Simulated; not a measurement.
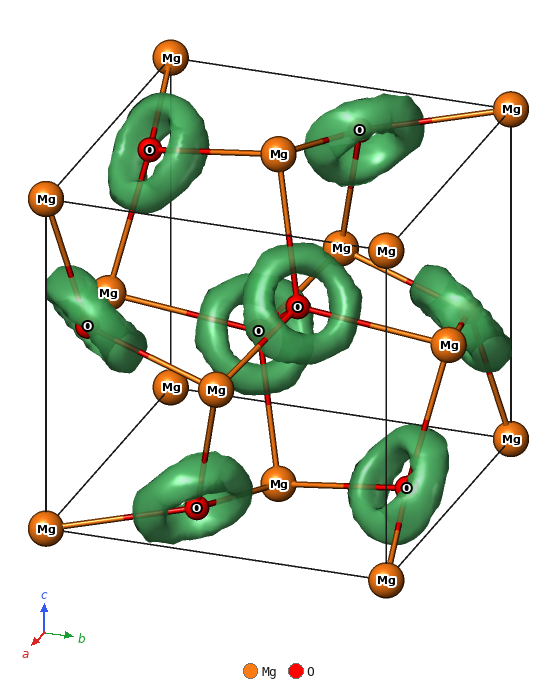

Figure 1: MgO2. Isosurface of the ELF at 0.85 (green), seen at an oblique angle. Core shells and regions of very low density are left out. Sticks mark near contacts.

Space group Pa-3; a cell that goes back to a database of computed crystals (as listed there, or changed since), not necessarily the ambient phase; computed pressure about 13 GPa in this cell.

Theory: Kohn-Sham DFT of a periodic cell, BPBE, built-in PAW.

In a PAW calculation such maps are meaningful between the atoms, not at the nuclei.

```
Mg O
1.0
     4.76335    0.00000    0.00000
     0.00000    4.76335    0.00000
     0.00000    0.00000    4.76335
Mg O
4 8
Direct
  0.00000 0.00000 0.00000
  0.50000 0.00000 0.50000
  0.50000 0.50000 0.00000
  0.00000 0.50000 0.50000
  0.58942 0.91058 0.08942
  0.91058 0.08942 0.58942
  0.08942 0.58942 0.91058
  0.41058 0.41058 0.41058
  0.58942 0.58942 0.58942
  0.91058 0.41058 0.08942
  0.08942 0.91058 0.41058
  0.41058 0.08942 0.91058
```

### Describe the localisation domains.

At this value the surface marks out eight regions wrapped around O (the valence shell of each), counted in one cell of 12 atoms. Any copies at cell faces, edges or corners count once.

Values along some short contacts:
O–O (1.48 Å): the ELF peaks at about 0.70 between the atoms. Mg–O (2.05 Å): the ELF peaks at about 0.90 in the valence shell of O, 0.7 Å from its nucleus, and is about 0.40 at the midpoint (an ionic contact with no shared pair).

### Metal or insulator at this level of theory?

It is gapped, with a Kohn–Sham gap of 4.2 eV at the computed k-points (the band edges may lie off the mesh, which would make the gap smaller).

Time and hardware: the BPBE single point behind this (12 atoms in its input) took 4.9 s of wall time on 2 threads of Arm Neoverse V1, with a peak memory of 0.42 GiB. Launch command: `dft run input.yaml --threads 2 --pin off --max-ram 5120MiB --backend cpu --events-out ev --progress --plain --runs-dir out`. The host was shared, so the time is rough. The program was a development build.
